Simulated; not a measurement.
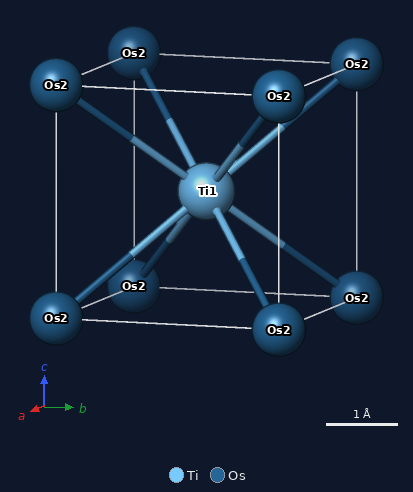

**Figure 1.** The input geometry of run 1 (ball-and-stick view of the cell of the calculation, seen slightly off an axis; atoms are numbered from 1 in the order of the input).

**TiOs: one change and its effect**

System: TiOs (Pm-3m, 2 atoms in the cell).
Method of run 1: DFT PBE, scalar-relativistic, plane waves, PAW, no spin polarisation.

The structure was made by swapping elements on the sites of another compound; it need not be a known phase. Text and figures count atoms from 1; the logs count them from 0 in places.

## The input, run 1
```yaml
crystal:
  lattice:
    - [3.3686470054, 0.0, 0.0]
    - [0.0, 3.3686470054, 0.0]
    - [0.0, 0.0, 3.3686470054]
  atoms:
    - { symbol: Ti, position: [0.5, 0.5, 0.5] }
    - { symbol: Os, position: [0.0, 0.0, 0.0] }
basis:
  ecutwfc: 420
kpoints:
  mp_grid: { grid: [12, 12, 12] }
hamiltonian:
  xc: pbe
scf:
  occupations: { method: gaussian, width: 0.1 }
output:
  forces: true
  stress: true
  eigenvalues: true
```

Launched with:
```bash
dft run input.yaml --threads 1 --pin off --max-ram 1331MiB --backend cpu --events-out ev --progress --plain --runs-dir out
```

Hardware: 1 thread of an x86-64 CPU, shared host.

## Output, shortened to warnings, some set-up lines, iterations and results (run 1)
```
Basis set: ecut = 420 eV, 739 PW (Γ), exchange–correlation on 48×48×48 points (8 copies of the dense FFT grid, shifted against one another)
Symmetry: 48 space group operations
k-points: 84 of 1728
Initial density: superposition of atomic densities (neutral atoms: chi_scale 0, normalization atom), corrected by the library's trained network
[...]
SCF iter   1: F=—  HF=-13884.415968 eV  |F-HF|=—  |Δ(HF+E_count)|=         —  Δρ=6.02e-3  dr2=2.42e-2  ethr=1.77e-3  ⟨swp⟩=3.8  Hψ=5738  notcnv=0
SCF iter   2: F=—  HF=-13884.415589 eV  |F-HF|=—  |Δ(HF+E_count)|=   3.79e-4  Δρ=4.20e-3  dr2=1.29e-2  ethr=8.63e-5  ⟨swp⟩=1.0  Hψ=2184  notcnv=0
SCF iter   3: F=—  HF=-13884.414631 eV  |F-HF|=—  |Δ(HF+E_count)|=   9.58e-4  Δρ=5.34e-4  dr2=9.48e-5  ethr=4.61e-5  ⟨swp⟩=1.8  Hψ=1597  notcnv=0
SCF iter   4: F=—  HF=-13884.414533 eV  |F-HF|=—  |Δ(HF+E_count)|=   9.83e-5  Δρ=2.20e-4  dr2=1.86e-5  ethr=3.39e-7  ⟨swp⟩=2.3  Hψ=2452  notcnv=0
SCF iter   5: F=—  HF=-13884.414530 eV  |F-HF|=—  |Δ(HF+E_count)|=   3.53e-6  Δρ=7.52e-5  dr2=1.86e-6  ethr=6.65e-8  ⟨swp⟩=2.1  Hψ=1976  notcnv=0
SCF iter   6: F=-13884.414529 eV  HF=-13884.414529 eV  |F-HF|=6.12e-8  |Δ(HF+E_count)|=   4.24e-7  Δρ=1.37e-5  dr2=7.92e-8  ethr=3.57e-10  ⟨swp⟩=2.6  Hψ=5675  notcnv=0
SCF 1 converged in 6 iterations: F = -13884.414529 eV  dr2 = 7.92e-8
SCF converged after 6 iterations
Free energy (F): -13884.414529 eV
Harris-Foulkes:  -13884.414529 eV  (|F-HF|=6.12e-8)
Internal energy: -13884.412531 eV  (E = F + TS)
E sigma→0 (E₀):  -13884.413530 eV
Entropy (-TS):   -0.001998 eV (-0.999 meV/atom)
Fermi energy:    14.717726 eV
--- Per-component energies (eV) ---
  E_band       = -377.239557
  E_kinetic    = 821.919524
  E_local      = -1992.119683  (includes V_loc(G=0)·N_el)
  E_nonlocal   = 2.791771
  E_hartree    = 783.325209
  E_xc         = -359.670291
  E_vxc        = -399.824357  (∫ρ·V_xc dr)
  E_paw        = -10056.823513  (= ΣΔE_a)
  E_vpaw       = -376.644273  (= ΣTr[D̂ρ^β])
  E_aug_tail   = 0.000049  (compensation charges beyond the density's cutoff)
  E_ewald      = -3083.835597
  E_smearing   = -0.001998  (= −TS)
  E_closure    = 0.000000  (closes the sum)
  Σ components = -13884.414529   (vs F -13884.414529, Δ=0.00e0)
--- Forces (eV/Å), atoms counted from 1 ---
  atom   1  Ti     0.00000000     0.00000000     0.00000000
  atom   2  Os     0.00000000    -0.00000000    -0.00000000
  max |Σ_I F_I| component: 1.68e-29 eV/Å
--- Stress (GPa, compression-positive) ---
      -35.660023       0.000000       0.000000
       -0.000000     -35.660023       0.000000
        0.000000       0.000000     -35.660023
  P = ⅓ Tr σ = -35.6600 GPa (-356.600 kbar)
```

The input of run 2 differs as follows (lines with − go, lines with + come):
```diff
-  mp_grid: { grid: [12, 12, 12] }
+  mp_grid: { grid: [6, 6, 6] }
```

How does run 2 compare with run 1?

The free energy of run 2 is 8.9 meV per atom higher, which measures how much it depends on this numerical setting. The number of SCF iterations is the same. The irreducible k-points go from 84 to 20.

## Output, shortened to warnings, some set-up lines, iterations and results (run 2)
```
Basis set: ecut = 420 eV, 739 PW (Γ), exchange–correlation on 48×48×48 points (8 copies of the dense FFT grid, shifted against one another)
Symmetry: 48 space group operations
k-points: 20 of 216
Initial density: superposition of atomic densities (neutral atoms: chi_scale 0, normalization atom), corrected by the library's trained network
[...]
SCF iter   1: F=—  HF=-13884.396676 eV  |F-HF|=—  |Δ(HF+E_count)|=         —  Δρ=3.10e-3  dr2=4.95e-3  ethr=1.77e-3  ⟨swp⟩=3.9  Hψ=1366  notcnv=0
SCF iter   2: F=—  HF=-13884.396783 eV  |F-HF|=—  |Δ(HF+E_count)|=   1.07e-4  Δρ=9.31e-4  dr2=2.97e-4  ethr=1.77e-5  ⟨swp⟩=1.8  Hψ=584  notcnv=0
SCF iter   3: F=—  HF=-13884.396839 eV  |F-HF|=—  |Δ(HF+E_count)|=   5.60e-5  Δρ=3.00e-4  dr2=1.71e-5  ethr=1.06e-6  ⟨swp⟩=2.4  Hψ=449  notcnv=0
SCF iter   4: F=—  HF=-13884.396765 eV  |F-HF|=—  |Δ(HF+E_count)|=   7.42e-5  Δρ=1.29e-4  dr2=2.78e-6  ethr=6.11e-8  ⟨swp⟩=2.0  Hψ=471  notcnv=0
SCF iter   5: F=—  HF=-13884.396767 eV  |F-HF|=—  |Δ(HF+E_count)|=   2.44e-6  Δρ=2.63e-5  dr2=1.43e-7  ethr=9.94e-9  ⟨swp⟩=2.0  Hψ=487  notcnv=0
SCF iter   6: F=-13884.396767 eV  HF=-13884.396767 eV  |F-HF|=7.79e-10  |Δ(HF+E_count)|=   8.75e-8  Δρ=2.26e-6  dr2=5.55e-10  ethr=3.57e-10  ⟨swp⟩=3.5  Hψ=1011  notcnv=0
SCF 1 converged in 6 iterations: F = -13884.396767 eV  dr2 = 5.55e-10
SCF converged after 6 iterations
Free energy (F): -13884.396767 eV
Harris-Foulkes:  -13884.396767 eV  (|F-HF|=7.79e-10)
Internal energy: -13884.395086 eV  (E = F + TS)
E sigma→0 (E₀):  -13884.395927 eV
Entropy (-TS):   -0.001681 eV (-0.840 meV/atom)
Fermi energy:    14.842513 eV
--- Per-component energies (eV) ---
  E_band       = -377.496270
  E_kinetic    = 821.800733
  E_local      = -1991.668893  (includes V_loc(G=0)·N_el)
  E_nonlocal   = 2.741367
  E_hartree    = 783.017930
  E_xc         = -359.647333
  E_vxc        = -399.793086  (∫ρ·V_xc dr)
  E_paw        = -10056.803343  (= ΣΔE_a)
  E_vpaw       = -376.612126  (= ΣTr[D̂ρ^β])
  E_aug_tail   = 0.000049  (compensation charges beyond the density's cutoff)
  E_ewald      = -3083.835597
  E_smearing   = -0.001681  (= −TS)
  E_closure    = -0.000000  (closes the sum)
  Σ components = -13884.396767   (vs F -13884.396767, Δ=0.00e0)
--- Forces (eV/Å), atoms counted from 1 ---
  atom   1  Ti     0.00000000    -0.00000000     0.00000000
  atom   2  Os    -0.00000000     0.00000000     0.00000000
  max |Σ_I F_I| component: 1.05e-29 eV/Å
--- Stress (GPa, compression-positive) ---
      -35.686774       0.000000       0.000000
        0.000000     -35.686774       0.000000
        0.000000       0.000000     -35.686774
  P = ⅓ Tr σ = -35.6868 GPa (-356.868 kbar)
```

## The two runs side by side

| quantity | run 1 | run 2 |
| --- | --- | --- |
| outcome | converged | converged |
| free energy per atom (eV) | −6942.2073 | −6942.1984 |
| energy per atom, smearing taken to zero (eV) | −6942.2068 | −6942.1980 |
| gap on the mesh (eV) | 0.00 | 0.00 |
| pressure (GPa) | −35.66 | −35.69 |
| largest force (eV/Å) | 0.000 | 0.000 |
| SCF iterations | 6 | 6 |
| irreducible k-points | 84 | 20 |
| plane waves at Γ | 739 | 739 |
| wall time (shared host) | 7.5 s | 3.6 s |

For both runs: Spin–orbit coupling is left out, which matters for Os. The cell is under a tension of 36 GPa at this level, so it is not at its volume of zero pressure.
